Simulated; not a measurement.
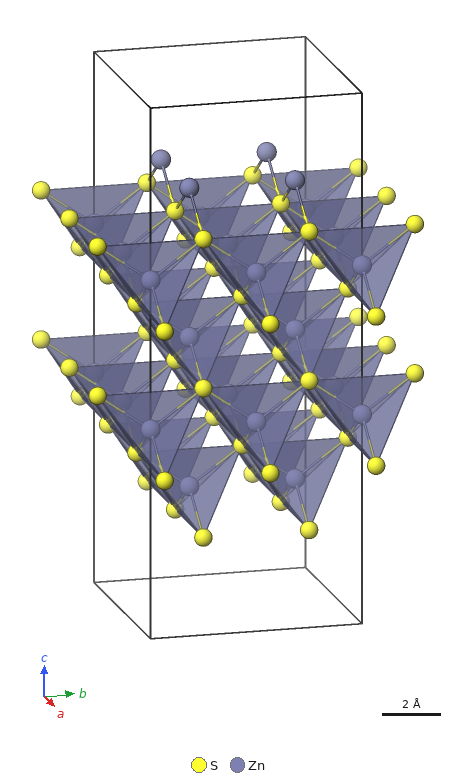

Figure 1. The input geometry (polyhedral view of the 2 × 2 repeat of the cell, with the vacuum cut short, seen slightly off an axis; polyhedra are completed across the faces of the cell).

ZnS: geometry relaxation (part 1 of 2)

- system: ZnS (slab, 10 atoms in the cell)
- method: DFT PBEsol, scalar-relativistic, plane waves, PAW, no spin polarisation

The structure derives from an entry of the Crystallography Open Database. It belongs to a series of runs on one base structure; here: (1 0 0) slab, atoms relaxed.

### The program's output
```
Engine: dft, x86_64-unknown-linux-gnu
Pseudopotentials: kind: paw
Pseudopotential: S, paw, valence charge 6, recommended cutoff 420 eV (normal), S.paw
Pseudopotential: Zn, paw, valence charge 12, recommended cutoff 420 eV (normal), Zn.paw
Functional definition: PBEsol
  exchange = pbesol_x
  correlation = pbesol_c
Crystal: 10 atoms, lattice volume = 388.094 Å³
Basis set: ecut = 420 eV, 7547 PW (Γ), exchange–correlation on 54×54×384 points (8 copies of the dense FFT grid, shifted against one another)
Bands: 55, of which v1, the nominal top of the filled ones, is band 45 counted from 1 (44 counted from 0)
Symmetry: 4 space group operations
Space group: Pmm2 (ITA 25), of the structure as read, at distance tolerance 7.3e-5 Å
k-points: 16 of 49
Non-local potential: S, projectors of the file, l = 0: 2, l = 1: 2, l = 2: 2
Non-local potential: Zn, projectors of the file, l = 0: 2, l = 1: 2, l = 2: 3, l = 3: 1
PAW form: soft (Blöchl's): semilocal exchange-correlation on the pseudo side does not see the compensation charge
PAW frozen core: S, regenerated for the run's functional, and the local potential with it (the file was generated under x = pbe(κ = 0.804, μ = 0.2195149727645171), c = pbe(β = 0.06672455060314922))
PAW frozen core: Zn, regenerated for the run's functional, and the local potential with it (the file was generated under x = pbe(κ = 0.804, μ = 0.2195149727645171), c = pbe(β = 0.06672455060314922))
PAW one-centre angular grid: S, 110 points (default); XC on 64 Gauss nodes
PAW one-centre angular grid: Zn, 590 points (default); XC on 64 Gauss nodes
Initial density: superposition of atomic densities (neutral atoms: chi_scale 0, normalization atom), corrected by the library's trained network
Initial wavefunctions: pseudopotential atomic-orbital guess
Functional: x = pbesol(κ = 0.804, μ = 0.12345679012345678), c = pbesol(β = 0.046)
SCF iter   1: F=—  HF=-20833.199667 eV  |F-HF|=—  |Δ(HF+E_count)|=         —  Δρ=5.13e-3  dr2=8.78e-1  ethr=1.77e-3  p=0.232 e·Å  D=1.08e-1 V/Å  ΔV_dip=-2.93 eV  dr2_dipole=6.74e-1  V_vac-E_F(+/−)=4.38/7.31 eV  ⟨swp⟩=10.1  Hψ=4644  notcnv=0  defer=31
efield: sawtooth ramp at fractional position 0.9800 (placed from the atoms, in the widest stretch of the axis that holds none; the zero of the levels goes with the place), width 0.0400; the density the first Hamiltonian is built on has a dipole p = 0.232 e·Å; the dipole correction subtracts the counter field D = 1.08e-1 V/Å, which shifts the + side's vacuum level by -2.93 eV against the − side's; the planar-averaged density in the ramp window peaks in size at 5.6e-5 e/Å³
preconditioner: auto → LDOS  [metal: Δε(μ)=0.043 eV  Ē_g=9.935 eV  σ=0.050 eV  W_gap=0.46  n_scr=62 (ndim 8)  ℏωp=17.9 eV  f_vac=0.452  D(μ)=3.18/eV (n_scr^D=10)  β→1.0]
SCF iter   2: F=—  HF=-20833.176852 eV  |F-HF|=—  |Δ(HF+E_count)|=   2.28e-2  Δρ=4.43e-3  dr2=1.03e-1  ethr=9.76e-4  p=0.219 e·Å  D=1.02e-1 V/Å  ΔV_dip=-2.76 eV  dr2_dipole=3.61e-2  V_vac-E_F(+/−)=4.43/7.19 eV  ⟨swp⟩=3.2  Hψ=1755  notcnv=0  defer=59
SCF iter   3: F=—  HF=-20833.160947 eV  |F-HF|=—  |Δ(HF+E_count)|=   1.59e-2  Δρ=2.26e-3  dr2=2.31e-2  ethr=1.14e-4  p=0.222 e·Å  D=1.03e-1 V/Å  ΔV_dip=-2.80 eV  dr2_dipole=1.16e-2  V_vac-E_F(+/−)=4.41/7.21 eV  ⟨swp⟩=2.1  Hψ=1587  notcnv=0  defer=59
SCF iter   4: F=—  HF=-20833.154693 eV  |F-HF|=—  |Δ(HF+E_count)|=   6.25e-3  Δρ=4.51e-4  dr2=4.85e-3  ethr=2.56e-5  p=0.219 e·Å  D=1.02e-1 V/Å  ΔV_dip=-2.76 eV  dr2_dipole=4.19e-3  V_vac-E_F(+/−)=4.44/7.20 eV  ⟨swp⟩=2.0  Hψ=1598  notcnv=0  defer=59
SCF iter   5: F=—  HF=-20833.154346 eV  |F-HF|=—  |Δ(HF+E_count)|=   3.47e-4  Δρ=2.46e-4  dr2=2.85e-4  ethr=5.39e-6  p=0.217 e·Å  D=1.01e-1 V/Å  ΔV_dip=-2.73 eV  dr2_dipole=5.21e-7  V_vac-E_F(+/−)=4.46/7.19 eV  ⟨swp⟩=2.7  Hψ=1417  notcnv=0  defer=59
SCF iter   6: F=—  HF=-20833.154325 eV  |F-HF|=—  |Δ(HF+E_count)|=   2.02e-5  Δρ=1.03e-4  dr2=1.39e-4  ethr=3.16e-7  p=0.215 e·Å  D=1.00e-1 V/Å  ΔV_dip=-2.72 eV  dr2_dipole=3.86e-5  V_vac-E_F(+/−)=4.47/7.19 eV  ⟨swp⟩=2.0  Hψ=1338  notcnv=0  defer=59
SCF iter   7: F=—  HF=-20833.154330 eV  |F-HF|=—  |Δ(HF+E_count)|=   4.43e-6  Δρ=5.95e-5  dr2=1.89e-5  ethr=1.54e-7  p=0.215 e·Å  D=1.00e-1 V/Å  ΔV_dip=-2.71 eV  dr2_dipole=6.21e-7  V_vac-E_F(+/−)=4.48/7.19 eV  ⟨swp⟩=2.2  Hψ=1284  notcnv=0  defer=59
SCF iter   8: F=-20833.154329 eV  HF=-20833.154330 eV  |F-HF|=9.27e-7  |Δ(HF+E_count)|=   5.02e-7  Δρ=2.24e-5  dr2=2.65e-6  ethr=1.11e-8  p=0.215 e·Å  D=1.00e-1 V/Å  ΔV_dip=-2.71 eV  dr2_dipole=1.65e-9  V_vac-E_F(+/−)=4.48/7.19 eV  ⟨swp⟩=21.9  Hψ=10349  notcnv=0
SCF 1 converged in 8 iterations: F = -20833.154329 eV  dr2 = 2.65e-6
  greatest PAW one-centre occupation: 0.985 electrons in one spin orbital (limit 2), on the Zn atom at site 9 (counted from 0), in its partial waves of l = 2
relax step   1: F+E_penalty+E_count = -20833.15432941 eV  Δ(F+E_penalty+E_count) = +0.000e0 eV  max|allowed force component| = 5.940e-1 eV/Å  Δτ_max = 0.0000 Å  (8 SCF iters, dr2 threshold 1.00e-5 eV, accepted)
Initial density: handed on by an earlier stage of this run
Initial wavefunctions: those handed on with the density
iter 1 solved again at ethr=1.82e-5 eV; its pass at ethr=3.10e-3 eV (dr2=1.64e-2 eV) is discarded
SCF iter   1: F=—  HF=-20833.188762 eV  |F-HF|=—  |Δ(HF+E_count)|=         —  Δρ=8.31e-4  dr2=1.59e-2  ethr=1.82e-5  p=0.215 e·Å  D=1.00e-1 V/Å  ΔV_dip=-2.71 eV  dr2_dipole=1.25e-2  V_vac-E_F(+/−)=4.50/7.21 eV  ⟨swp⟩=1.8  Hψ=2284  notcnv=0  defer=60
efield: sawtooth ramp at fractional position 0.9800 (handed on by an earlier solve), width 0.0400; the density the first Hamiltonian is built on has a dipole p = 0.215 e·Å; the dipole correction subtracts the counter field D = 1.00e-1 V/Å, which shifts the + side's vacuum level by -2.71 eV against the − side's; the planar-averaged density in the ramp window peaks in size at 1.3e-5 e/Å³
preconditioner: auto → LDOS  [metal: Δε(μ)=0.054 eV  Ē_g=9.977 eV  σ=0.050 eV  W_gap=0.47  n_scr=62 (ndim 8)  ℏωp=17.9 eV  f_vac=0.450  D(μ)=3.93/eV (n_scr^D=10)  β→1.0]
SCF iter   2: F=—  HF=-20833.188282 eV  |F-HF|=—  |Δ(HF+E_count)|=   4.80e-4  Δρ=3.07e-4  dr2=4.78e-3  ethr=1.76e-5  p=0.214 e·Å  D=9.98e-2 V/Å  ΔV_dip=-2.70 eV  dr2_dipole=4.05e-3  V_vac-E_F(+/−)=4.48/7.19 eV  ⟨swp⟩=1.6  Hψ=852  notcnv=0  defer=60
SCF iter   3: F=—  HF=-20833.188420 eV  |F-HF|=—  |Δ(HF+E_count)|=   1.38e-4  Δρ=4.56e-4  dr2=1.13e-3  ethr=5.31e-6  p=0.215 e·Å  D=1.00e-1 V/Å  ΔV_dip=-2.72 eV  dr2_dipole=2.22e-4  V_vac-E_F(+/−)=4.48/7.20 eV  ⟨swp⟩=2.0  Hψ=1465  notcnv=0  defer=60
SCF iter   4: F=—  HF=-20833.188105 eV  |F-HF|=—  |Δ(HF+E_count)|=   3.15e-4  Δρ=1.51e-4  dr2=8.81e-5  ethr=1.26e-6  p=0.215 e·Å  D=1.00e-1 V/Å  ΔV_dip=-2.72 eV  dr2_dipole=1.46e-5  V_vac-E_F(+/−)=4.48/7.19 eV  ⟨swp⟩=2.0  Hψ=1523  notcnv=0  defer=60
SCF iter   5: F=-20833.188056 eV  HF=-20833.188076 eV  |F-HF|=1.98e-5  |Δ(HF+E_count)|=   2.97e-5  Δρ=3.22e-5  dr2=2.04e-5  ethr=2.45e-8  p=0.215 e·Å  D=1.00e-1 V/Å  ΔV_dip=-2.72 eV  dr2_dipole=2.61e-6  V_vac-E_F(+/−)=4.48/7.19 eV  ⟨swp⟩=20.6  Hψ=10716  notcnv=0
SCF 2 converged in 5 iterations: F = -20833.188056 eV  dr2 = 2.04e-5
relax step   2: F+E_penalty+E_count = -20833.18805585 eV  Δ(F+E_penalty+E_count) = -3.373e-2 eV  max|allowed force component| = 3.887e-1 eV/Å  Δτ_max = 0.0212 Å  (5 SCF iters, dr2 threshold 2.21e-5 eV, accepted)
SCF iter   1: F=—  HF=-20833.224234 eV  |F-HF|=—  |Δ(HF+E_count)|=         —  Δρ=2.30e-3  dr2=3.25e-1  ethr=5.64e-4  p=0.215 e·Å  D=1.00e-1 V/Å  ΔV_dip=-2.72 eV  dr2_dipole=2.83e-1  V_vac-E_F(+/−)=4.46/7.18 eV  ⟨swp⟩=3.4  Hψ=2243  notcnv=0  defer=59
efield: sawtooth ramp at fractional position 0.9800 (handed on by an earlier solve), width 0.0400; the density the first Hamiltonian is built on has a dipole p = 0.215 e·Å; the dipole correction subtracts the counter field D = 1.00e-1 V/Å, which shifts the + side's vacuum level by -2.72 eV against the − side's; the planar-averaged density in the ramp window peaks in size at 1.3e-5 e/Å³
preconditioner: auto → LDOS  [metal: Δε(μ)=0.024 eV  Ē_g=9.974 eV  σ=0.050 eV  W_gap=0.26  n_scr=62 (ndim 8)  ℏωp=17.9 eV  f_vac=0.451  D(μ)=6.95/eV (n_scr^D=42)  β→1.0]
SCF iter   2: F=—  HF=-20833.219709 eV  |F-HF|=—  |Δ(HF+E_count)|=   4.53e-3  Δρ=7.81e-4  dr2=2.47e-2  ethr=3.62e-4  p=0.217 e·Å  D=1.01e-1 V/Å  ΔV_dip=-2.74 eV  dr2_dipole=2.11e-2  V_vac-E_F(+/−)=4.43/7.17 eV  ⟨swp⟩=1.1  Hψ=1025  notcnv=0  defer=60
SCF iter   3: F=—  HF=-20833.220240 eV  |F-HF|=—  |Δ(HF+E_count)|=   5.31e-4  Δρ=9.69e-4  dr2=6.68e-3  ethr=2.75e-5  p=0.219 e·Å  D=1.02e-1 V/Å  ΔV_dip=-2.76 eV  dr2_dipole=3.52e-3  V_vac-E_F(+/−)=4.42/7.18 eV  ⟨swp⟩=2.0  Hψ=1461  notcnv=0  defer=61
SCF iter   4: F=—  HF=-20833.218743 eV  |F-HF|=—  |Δ(HF+E_count)|=   1.50e-3  Δρ=3.29e-4  dr2=7.26e-4  ethr=7.42e-6  p=0.219 e·Å  D=1.02e-1 V/Å  ΔV_dip=-2.76 eV  dr2_dipole=5.05e-4  V_vac-E_F(+/−)=4.42/7.18 eV  ⟨swp⟩=2.0  Hψ=1450  notcnv=0  defer=61
SCF iter   5: F=—  HF=-20833.218640 eV  |F-HF|=—  |Δ(HF+E_count)|=   1.03e-4  Δρ=1.08e-4  dr2=4.31e-4  ethr=8.07e-7  p=0.219 e·Å  D=1.02e-1 V/Å  ΔV_dip=-2.76 eV  dr2_dipole=3.92e-4  V_vac-E_F(+/−)=4.41/7.18 eV  ⟨swp⟩=2.0  Hψ=1460  notcnv=0  defer=61
SCF iter   6: F=—  HF=-20833.218624 eV  |F-HF|=—  |Δ(HF+E_count)|=   1.67e-5  Δρ=3.01e-5  dr2=1.06e-5  ethr=4.79e-7  p=0.220 e·Å  D=1.02e-1 V/Å  ΔV_dip=-2.77 eV  dr2_dipole=1.37e-6  V_vac-E_F(+/−)=4.41/7.18 eV  ⟨swp⟩=1.1  Hψ=880  notcnv=0  defer=59
SCF iter   7: F=-20833.218618 eV  HF=-20833.218623 eV  |F-HF|=5.70e-6  |Δ(HF+E_count)|=   3.36e-7  Δρ=1.78e-5  dr2=6.29e-6  ethr=1.05e-8  p=0.220 e·Å  D=1.02e-1 V/Å  ΔV_dip=-2.77 eV  dr2_dipole=7.18e-7  V_vac-E_F(+/−)=4.41/7.18 eV  ⟨swp⟩=20.6  Hψ=9272  notcnv=0
SCF 3 converged in 7 iterations: F = -20833.218618 eV  dr2 = 6.29e-6
  Residual-converged pass: ⟨swp⟩=1.0  Hψ=944  notcnv=0  max |occ|·‖R‖ = 7.0e-9 eV (tolerance 1.0e-8 eV)  dr2=6.29e-6  dr2_onsite=1.51e-7  max |Δocc| = 2.9e-10
relax step   3: F+E_penalty+E_count = -20833.21861750 eV  Δ(F+E_penalty+E_count) = -3.056e-2 eV  max|allowed force component| = 3.465e-2 eV/Å  Δτ_max = 0.0443 Å  (7 SCF iters, dr2 threshold 9.44e-6 eV, accepted)
SCF iter   1: F=—  HF=-20833.218865 eV  |F-HF|=—  |Δ(HF+E_count)|=         —  Δρ=4.27e-4  dr2=1.43e-3  ethr=4.76e-4  p=0.220 e·Å  D=1.02e-1 V/Å  ΔV_dip=-2.77 eV  dr2_dipole=5.06e-4  V_vac-E_F(+/−)=4.41/7.18 eV  ⟨swp⟩=3.0  Hψ=1386  notcnv=0  defer=64
efield: sawtooth ramp at fractional position 0.9800 (handed on by an earlier solve), width 0.0400; the density the first Hamiltonian is built on has a dipole p = 0.220 e·Å; the dipole correction subtracts the counter field D = 1.02e-1 V/Å, which shifts the + side's vacuum level by -2.77 eV against the − side's; the planar-averaged density in the ramp window peaks in size at 1.2e-5 e/Å³
preconditioner: auto → LDOS  [insulator: Δε(μ)=0.064 eV  Ē_g=9.952 eV  σ=0.050 eV  W_gap=0.62  n_scr=62 (ndim 8)  ℏωp=17.9 eV  f_vac=0.450  D(μ)=2.99/eV (n_scr^D=10)  ε∞_Penn≈4.2  β→1.0]
SCF iter   2: F=—  HF=-20833.219115 eV  |F-HF|=—  |Δ(HF+E_count)|=   2.50e-4  Δρ=2.31e-4  dr2=7.31e-4  ethr=1.59e-6  p=0.220 e·Å  D=1.02e-1 V/Å  ΔV_dip=-2.77 eV  dr2_dipole=3.67e-4  V_vac-E_F(+/−)=4.41/7.18 eV  ⟨swp⟩=2.1  Hψ=1716  notcnv=0  defer=64
SCF iter   3: F=—  HF=-20833.219027 eV  |F-HF|=—  |Δ(HF+E_count)|=   8.77e-5  Δρ=1.22e-4  dr2=4.04e-5  ethr=8.13e-7  p=0.220 e·Å  D=1.03e-1 V/Å  ΔV_dip=-2.77 eV  dr2_dipole=1.78e-6  V_vac-E_F(+/−)=4.41/7.18 eV  ⟨swp⟩=2.0  Hψ=1468  notcnv=0  defer=64
SCF iter   4: F=—  HF=-20833.218854 eV  |F-HF|=—  |Δ(HF+E_count)|=   1.73e-4  Δρ=5.99e-5  dr2=2.92e-5  ethr=4.49e-8  p=0.220 e·Å  D=1.03e-1 V/Å  ΔV_dip=-2.77 eV  dr2_dipole=1.69e-5  V_vac-E_F(+/−)=4.41/7.18 eV  ⟨swp⟩=2.0  Hψ=1494  notcnv=0  defer=64
SCF iter   5: F=—  HF=-20833.218851 eV  |F-HF|=—  |Δ(HF+E_count)|=   3.28e-6  Δρ=2.96e-5  dr2=1.26e-5  ethr=3.24e-8  p=0.220 e·Å  D=1.03e-1 V/Å  ΔV_dip=-2.77 eV  dr2_dipole=6.78e-6  V_vac-E_F(+/−)=4.41/7.18 eV  ⟨swp⟩=2.0  Hψ=1013  notcnv=0  defer=64
SCF iter   6: F=—  HF=-20833.218850 eV  |F-HF|=—  |Δ(HF+E_count)|=   1.23e-6  Δρ=1.09e-5  dr2=2.63e-6  ethr=1.40e-8  p=0.220 e·Å  D=1.03e-1 V/Å  ΔV_dip=-2.77 eV  dr2_dipole=1.16e-6  V_vac-E_F(+/−)=4.41/7.18 eV  ⟨swp⟩=2.1  Hψ=1173  notcnv=0  defer=64
SCF iter   7: F=—  HF=-20833.218849 eV  |F-HF|=—  |Δ(HF+E_count)|=   2.40e-7  Δρ=4.71e-6  dr2=3.24e-7  ethr=2.92e-9  p=0.220 e·Å  D=1.03e-1 V/Å  ΔV_dip=-2.77 eV  dr2_dipole=2.30e-8  V_vac-E_F(+/−)=4.41/7.18 eV  ⟨swp⟩=2.0  Hψ=1342  notcnv=0  defer=64
SCF iter   8: F=-20833.218849 eV  HF=-20833.218849 eV  |F-HF|=2.80e-8  |Δ(HF+E_count)|=   2.92e-8  Δρ=2.07e-6  dr2=3.86e-8  ethr=1.11e-10  p=0.220 e·Å  D=1.03e-1 V/Å  ΔV_dip=-2.77 eV  dr2_dipole=4.16e-11  V_vac-E_F(+/−)=4.41/7.18 eV  ⟨swp⟩=17.4  Hψ=7585  notcnv=0
SCF 4 converged in 8 iterations: F = -20833.218849 eV  dr2 = 3.86e-8
relax step   4: F+E_penalty+E_count = -20833.21884936 eV  Δ(F+E_penalty+E_count) = -2.319e-4 eV  max|allowed force component| = 2.891e-2 eV/Å  Δτ_max = 0.0187 Å  (8 SCF iters, accepted)
SCF iter   1: F=—  HF=-20833.219210 eV  |F-HF|=—  |Δ(HF+E_count)|=         —  Δρ=1.67e-4  dr2=1.36e-4  ethr=2.20e-6  p=0.220 e·Å  D=1.03e-1 V/Å  ΔV_dip=-2.77 eV  dr2_dipole=2.29e-5  V_vac-E_F(+/−)=4.41/7.18 eV  ⟨swp⟩=2.4  Hψ=1974  notcnv=0  defer=64
efield: sawtooth ramp at fractional position 0.9800 (handed on by an earlier solve), width 0.0400; the density the first Hamiltonian is built on has a dipole p = 0.220 e·Å; the dipole correction subtracts the counter field D = 1.03e-1 V/Å, which shifts the + side's vacuum level by -2.77 eV against the − side's; the planar-averaged density in the ramp window peaks in size at 1.2e-5 e/Å³
preconditioner: auto → LDOS  [insulator: Δε(μ)=0.071 eV  Ē_g=9.953 eV  σ=0.050 eV  W_gap=0.66  n_scr=62 (ndim 8)  ℏωp=17.9 eV  f_vac=0.451  D(μ)=3.10/eV (n_scr^D=10)  ε∞_Penn≈4.2  β→1.0]
SCF iter   2: F=—  HF=-20833.219201 eV  |F-HF|=—  |Δ(HF+E_count)|=   9.23e-6  Δρ=9.53e-5  dr2=1.09e-4  ethr=1.51e-7  p=0.220 e·Å  D=1.03e-1 V/Å  ΔV_dip=-2.77 eV  dr2_dipole=5.31e-5  V_vac-E_F(+/−)=4.41/7.18 eV  ⟨swp⟩=2.0  Hψ=1721  notcnv=0  defer=64
SCF iter   3: F=—  HF=-20833.219187 eV  |F-HF|=—  |Δ(HF+E_count)|=   1.35e-5  Δρ=5.05e-5  dr2=8.11e-6  ethr=1.21e-7  p=0.220 e·Å  D=1.03e-1 V/Å  ΔV_dip=-2.77 eV  dr2_dipole=1.71e-6  V_vac-E_F(+/−)=4.41/7.18 eV  ⟨swp⟩=2.1  Hψ=1489  notcnv=0  defer=64
SCF iter   4: F=—  HF=-20833.219017 eV  |F-HF|=—  |Δ(HF+E_count)|=   1.71e-4  Δρ=3.15e-5  dr2=4.99e-6  ethr=9.01e-9  p=0.220 e·Å  D=1.03e-1 V/Å  ΔV_dip=-2.77 eV  dr2_dipole=2.38e-6  V_vac-E_F(+/−)=4.41/7.18 eV  ⟨swp⟩=2.0  Hψ=1505  notcnv=0  defer=64
SCF iter   5: F=—  HF=-20833.219016 eV  |F-HF|=—  |Δ(HF+E_count)|=   9.61e-7  Δρ=1.29e-5  dr2=1.36e-6  ethr=5.54e-9  p=0.220 e·Å  D=1.03e-1 V/Å  ΔV_dip=-2.77 eV  dr2_dipole=5.57e-7  V_vac-E_F(+/−)=4.41/7.18 eV  ⟨swp⟩=2.1  Hψ=1222  notcnv=0  defer=64
SCF iter   6: F=—  HF=-20833.219015 eV  |F-HF|=—  |Δ(HF+E_count)|=   2.30e-7  Δρ=3.37e-6  dr2=1.62e-7  ethr=1.51e-9  p=0.220 e·Å  D=1.03e-1 V/Å  ΔV_dip=-2.77 eV  dr2_dipole=7.32e-8  V_vac-E_F(+/−)=4.41/7.18 eV  ⟨swp⟩=2.0  Hψ=1389  notcnv=0  defer=64
SCF iter   7: F=-20833.219015 eV  HF=-20833.219015 eV  |F-HF|=1.86e-8  |Δ(HF+E_count)|=   1.20e-8  Δρ=1.09e-6  dr2=2.43e-8  ethr=1.11e-10  p=0.220 e·Å  D=1.03e-1 V/Å  ΔV_dip=-2.77 eV  dr2_dipole=3.25e-9  V_vac-E_F(+/−)=4.41/7.18 eV  ⟨swp⟩=15.5  Hψ=7255  notcnv=0
SCF 5 converged in 7 iterations: F = -20833.219015 eV  dr2 = 2.43e-8
relax step   5: F+E_penalty+E_count = -20833.21901547 eV  Δ(F+E_penalty+E_count) = -1.661e-4 eV  max|allowed force component| = 1.599e-3 eV/Å  Δτ_max = 0.0064 Å  (7 SCF iters, accepted)
```

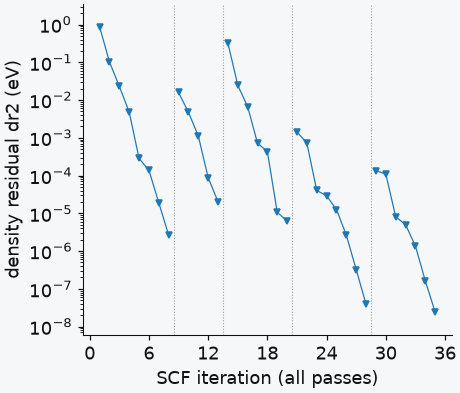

Figure 2. Convergence of the self-consistent field: density residual dr2 against the SCF iteration. The dotted lines part the SCF passes of the relaxation: geometry steps, rejected trials and re-solves on a re-selected basis. The 5 passes take 5 to 8 iterations each, 35 in all.

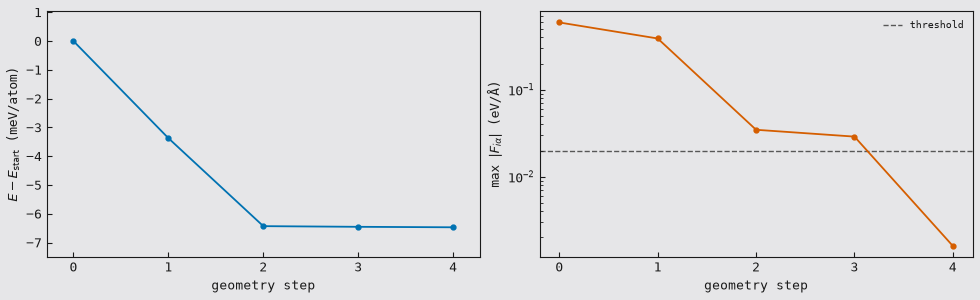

Figure 3. Progress of the relaxation, step by step (the first geometry is step 0 here and step 1 in the log).

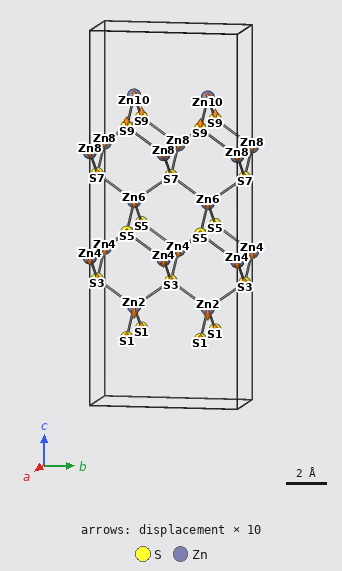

Figure 4. The starting structure with the displacements as orange arrows, magnified 10 times (ball-and-stick view of the 1 × 2 repeat of the cell, with the vacuum cut short, seen slightly off an axis). After 4 geometry steps the energy has fallen by 6.5 meV per atom. The largest force component goes from 0.59 to 0.0016 eV/Å. The largest move is that of Zn2, 0.066 Å. Largest moves by element: Zn 0.066 Å, S 0.055 Å. The cell stays as it was. Among the contacts that change: Zn2–S3 2.319 → 2.373 Å, S1–Zn2 2.319 → 2.267 Å, S3–Zn4 2.319 → 2.280 Å, Zn4–S5 2.319 → 2.357 Å. Among the angles that change: Zn2–S1–Zn2 109.5° → 113.3°, S1–Zn2–S1 109.5° → 113.3°, S3–Zn2–S3 109.5° → 105.9°. (Atoms are counted from 1 in the order of the input.)

Time and hardware: the PBEsol relaxation behind this (10 atoms in its input) took 3.3 min on one thread of Intel Xeon Platinum 8259CL (Skylake/Cascade Lake), with a peak memory of 0.71 GiB. The command was `dft run input.yaml --threads 1 --pin off --max-ram 2560MiB --backend cpu --events-out ev --progress --plain --runs-dir out`. The host was shared with other jobs. The program was a development build.
